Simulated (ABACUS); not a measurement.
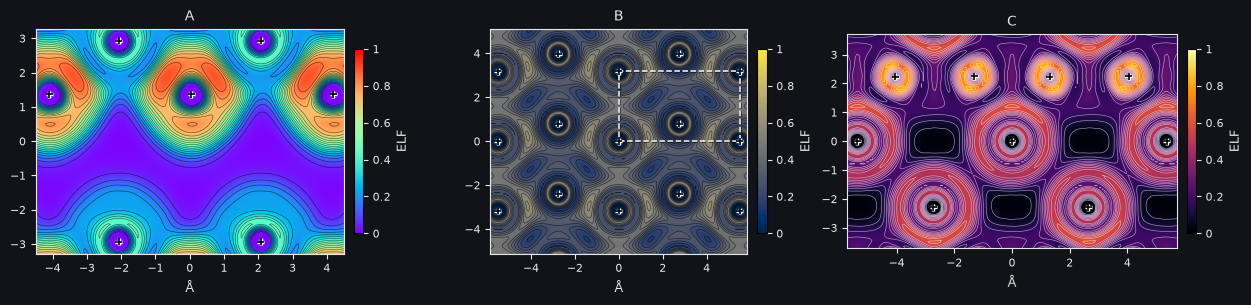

The ELF of 3 systems, each on a plane through atoms (crosses mark nuclei in the plane).

Computed with ABACUS, Kohn-Sham DFT of a periodic cell, PBE, PseudoDojo NC SR 0.4.1 PBE standard.

System 1: GaSb, the (010) plane of the conventional cell. Space group I-4m2; a structure from a database of computed crystals, not necessarily the ambient phase.

```
CELL_PARAMETERS angstrom
5.50687 0.00000 0.00000
0.00000 -5.50687 0.00000
0.00000 0.00000 -3.18141
ATOMIC_POSITIONS crystal
Sb 0.50000 0.50000 0.50000
Sb 0.00000 0.00000 0.00000
Ga 0.00000 0.50000 0.75000
Ga 0.50000 0.00000 0.25000
```

System 2: CoTe, the (110) plane of the conventional cell. Space group P1; changed on purpose from its base cell (atoms moved at random by about 0.05 A); not relaxed (largest force 0.5 eV/Å); computed pressure about 5 GPa in this cell; spin-polarised, but the moments vanished.

```yaml
crystal:
  lattice:
    - [3.88600, 0.00000, 0.00000]
    - [-1.94300, 3.36537, 0.00000]
    - [0.00000, 0.00000, 5.36000]
  atoms:
    - { symbol: Te, position: [0.65707, 0.31941, 0.75302] }
    - { symbol: Te, position: [0.32566, 0.66765, 0.24461] }
    - { symbol: Co, position: [0.00804, 0.00299, 0.50887] }
    - { symbol: Co, position: [0.99712, 0.99390, 0.99643] }
```

System 3: InP, the (11̄0) plane of the conventional cell. Space group P1; changed on purpose from its base cell (atoms moved at random by about 0.05 A); not relaxed (largest force 1.1 eV/Å); computed pressure about 5 GPa in this cell.

> Match each panel to its system.

Panel A is system 3, InP: the plane holds In and P. In–P (2.55 Å): the ELF peaks at about 0.90 in the valence shell of P, 0.9 Å from its nucleus, and is about 0.50 at the midpoint. Panel B is system 1, GaSb: the plane holds Sb and Ga. Ga–Sb (2.87 Å): the ELF peaks at about 0.60 between the atoms. Panel C is system 2, CoTe: the plane holds Te and Co. Co–Te (2.59 Å): the ELF is about 0.50 at the midpoint.

Run times: 3 timed runs behind this (PBE single point; inputs of 2 to 4 atoms) needed 7.5 to 89 s of wall time each, on 4 MPI ranks of various AMD EPYC and Intel Xeon processors. Launch command: `OMP_NUM_THREADS=1 mpirun -np 4 abacus > log`. The hosts were shared with other jobs, which can slow a run.
